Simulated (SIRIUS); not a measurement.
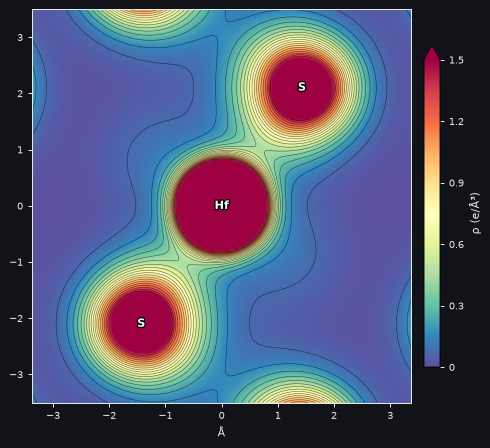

HfS$_{2}$. Total electron density on the (110) plane of the conventional cell.

Space group P-3m1; a structure from a database of computed crystals, not necessarily the ambient phase.

These are results of Kohn-Sham DFT of a periodic cell, PBE, all-electron FP-LAPW in SIRIUS, not measurements.

The calculation treats all electrons.

> What do the fields say about this system?

The plane passes through Hf and S nuclei. Hf–S (2.54 Å): ρ is about 0.46 e/Å³ halfway. Between the atoms the lowest density in this plane is 0.007 e/Å³.

> Does the calculation make it a metal, or give it a gap?

It is gapped, with a Kohn–Sham gap of 1.2 eV on the k-point mesh (the band edges may lie off the mesh, which would make the gap smaller).

Cost: the PBE single point behind this (3 atoms in its input) took 3 min (wall time) on one thread of Arm Neoverse V2. The host was shared with other jobs.
